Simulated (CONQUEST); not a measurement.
# Run report: WB, band-structure run

WB (8 atoms in the cell), computed with Kohn-Sham DFT of a periodic cell, PBEsol, PseudoDojo NC PBEsol, no spin polarisation (CONQUEST 1.3).

The structure derives from a Materials Project entry. It belongs to a series of runs on one base structure; here: volume scaled by 0.8.

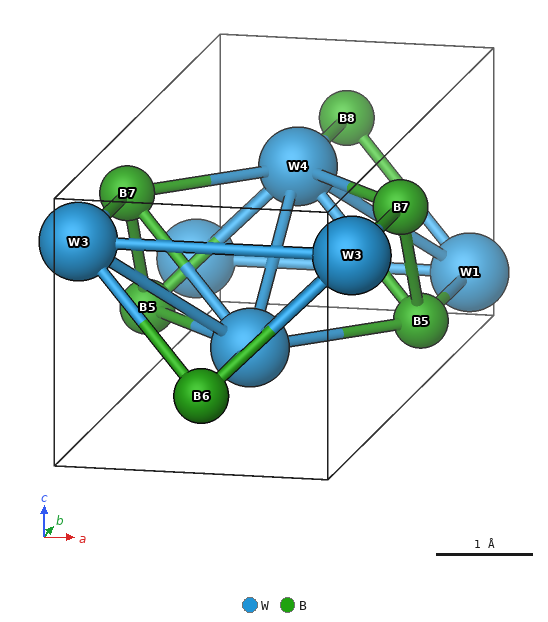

The structure as given in the input (ball-and-stick view of the cell of the calculation, set on other vectors, seen slightly off an axis; atoms are numbered from 1 in the order of the input). Near neighbours in the crystal (not all of them lie inside the picture): W has 7 B at 2.16 to 2.32 Å and 10 W at 2.64 to 2.94 Å; B has 2 B at 1.73 Å and 7 W at 2.16 to 2.32 Å.

## Input file
```
IO.Title BW
IO.Coordinates coords.dat
IO.FractionalAtomicCoords F
IO.Iprint 2
IO.Iprint_init 1
General.NumberOfSpecies 2
General.PseudopotentialType hamann
AtomMove.TypeOfRun static
AtomMove.FullStress T
Grid.GridCutoff 100
DM.SolutionMethod diagon
Diag.MPMesh F
Diag.kT 0.00734986
minE.SCTolerance 1e-6
Diag.SmearingType 1
Diag.MPOrder 1
SC.MaxIters 100
minE.SelfConsistent F
General.LoadRho T
Diag.KspaceLines T
Diag.NumKptLines 12
Diag.NumKpts 6
IO.writeDOS T
%block ChemicalSpeciesLabel
1 183.850 W
2 10.810 B
%endblock
%block Diag.KpointLines
0.000000 0.000000 0.000000
0.500000 0.000000 0.000000
0.500000 0.000000 0.000000
0.500000 0.500000 0.000000
0.500000 0.500000 0.000000
0.000000 0.500000 0.000000
0.000000 0.500000 0.000000
0.000000 0.000000 0.000000
0.000000 0.000000 0.000000
0.000000 0.000000 0.500000
0.000000 0.000000 0.500000
0.500000 0.000000 0.500000
0.500000 0.000000 0.500000
0.500000 0.500000 0.500000
0.500000 0.500000 0.500000
0.000000 0.500000 0.500000
0.000000 0.500000 0.500000
0.000000 0.000000 0.500000
0.000000 0.500000 0.000000
0.000000 0.500000 0.500000
0.500000 0.000000 0.500000
0.500000 0.000000 0.000000
0.500000 0.500000 0.000000
0.500000 0.500000 0.500000
%endblock
```

Machine: 1 thread of Intel Xeon (Granite Rapids), 16 GiB of memory available, shared host.

Launch command:
```bash
Conquest (self-consistent run, then this one in the same folder)
```

## Output
```
Simulation cell dimensions:     5.4297 a0 x     5.5467 a0 x    14.8801 a0

      Atomic coordinates (a0)
         Atom         X         Y         Z  Species
            1    1.3574    0.0000   12.7282        1
            2    1.3574    2.7733    5.2882        1
            3    4.0723    0.0000    2.1519        1
            4    4.0723    2.7733    9.5919        1
            5    1.3574    0.0000    8.3481        2
            6    1.3574    2.7733    0.9080        2
            7    4.0723    0.0000    6.5320        2
            8    4.0723    2.7733   13.9721        2
    Using
        This calculation includes non-local pseudopotentials,
         with a maximum core radius of      7.87260436

    Job title: BW
    Job to be run: static calculation

    Ground state search:
      Support functions represented with PAO basis
      1:1 PAO to SF mapping
      Non-spin-polarised electrons
      Solving for the K matrix using diagonalisation
      Using order  1 Methfessel-Paxton smearing

    Integration grid size:     32 x   32 x   72

    Integration grid spacing:  0.170 a0 x 0.173 a0 x 0.207 a0

    Number of species:  2
    --------------------------------------------------------
    |   #  mass (au)  Charge (e)  SF Rad (a0)  NSF  Label  |
    --------------------------------------------------------
    |   1    183.850      14.000        8.267   13  W      |
    |   2     10.810       3.000        7.027    9  B      |
    --------------------------------------------------------

    LibXC version:  6. 2. 2
    Using the GGA functional Perdew, Burke & Ernzerhof SOL
    Using the GGA functional Perdew, Burke & Ernzerhof SOL

           radial cut-off to be used is taken to be max PAO cut-off radius for this species:    7.872604

           greatest ang. mom. for making density from PAOs:  2

           radial cut-off to be used is taken to be max PAO cut-off radius for this species:    6.814252

           greatest ang. mom. for making density from PAOs:  2
    Minimum blocs/proc is     1152. Maximum blocs/proc is     1152
    set_atom_dens: In set_atomic_density, electrons :      68.000000000000
 matrix_size & matrix_size_padH =           88          88

    Screened ion int: energy:    -212.705626303939 Ha

          Harris-Foulkes Energy            :      -314.765387700751830 Ha
          GroundState Energy (kT --> 0)    :      -314.765512780210372 Ha
          Free Energy (E-TS)               :      -314.765575319939614 Ha
          DFT Total Energy                 :      -314.721218349338983 Ha
          Total number of electrons        :        68.000014371582964
      | Number of electrons      =        68.000014
      |* band energy as 2Tr[K.H] =       -84.782102291490204 Ha
      |  screened ion-ion energy =      -212.705626303939454 Ha
      |  Ha correction           =         1.648915085077693 Ha
      |  XC correction           =       -18.926574190399840 Ha
      | GS Energy with kT -> 0   =      -314.765512780210372 Ha
      | Free Energy as E-TS      =      -314.765575319939614 Ha
      |* Harris-Foulkes energy   =      -314.765387700751830 Ha
      |* DFT total energy        =      -314.721218349338983 Ha
      |  estimated accuracy      =        -0.044169351412847 Ha
    get_E_and_F: Change in energy during last step of electronic optimisation:  0.00000E+00

    BIBLIOGRAPHY: Please consider citing the following references in the conquest.bib file

    CONQUEST:         Bowler2002pt, Miyazaki2004, Nakata2020
    Basis:            Bowler2019
    DM:               Bowler:2006xr
    Pseudopotentials: Hamann2013, Bowler2019
    XC references from LibXC:
```

## File coords.dat
```
    5.4296762234     0.0000000000     0.0000000000
    0.0000000000     5.5466605620     0.0000000000
    0.0000000000     0.0000000000    14.8800929268
8
  1.3574190558   0.0000000000  12.7282117106 1 T T T
  1.3574190558   2.7733302810   5.2881652472 1 T T T
  4.0722571675   0.0000000000   2.1518812162 1 T T T
  4.0722571675   2.7733302810   9.5919276796 1 T T T
  1.3574190558   0.0000000000   8.3480571132 2 T T T
  1.3574190558   2.7733302810   0.9080106498 2 T T T
  4.0722571675   0.0000000000   6.5320358137 2 T T T
  4.0722571675   2.7733302810  13.9720822771 2 T T T
```

## Key numbers

| quantity | value |
| --- | --- |
| outcome | converged |
| space group (tolerance 0.01 Å) | Cmcm (63) |
| electrons treated | 68 |
| Fermi energy of the self-consistent step | −7.918 eV |
| gap on the band path | 0.00 eV |
| wall time | 15 s |
| peak memory | 0.66 GiB |

## Notes

Points of doubt noted for this run: small atomic basis. Spin–orbit coupling is left out, which matters for W.
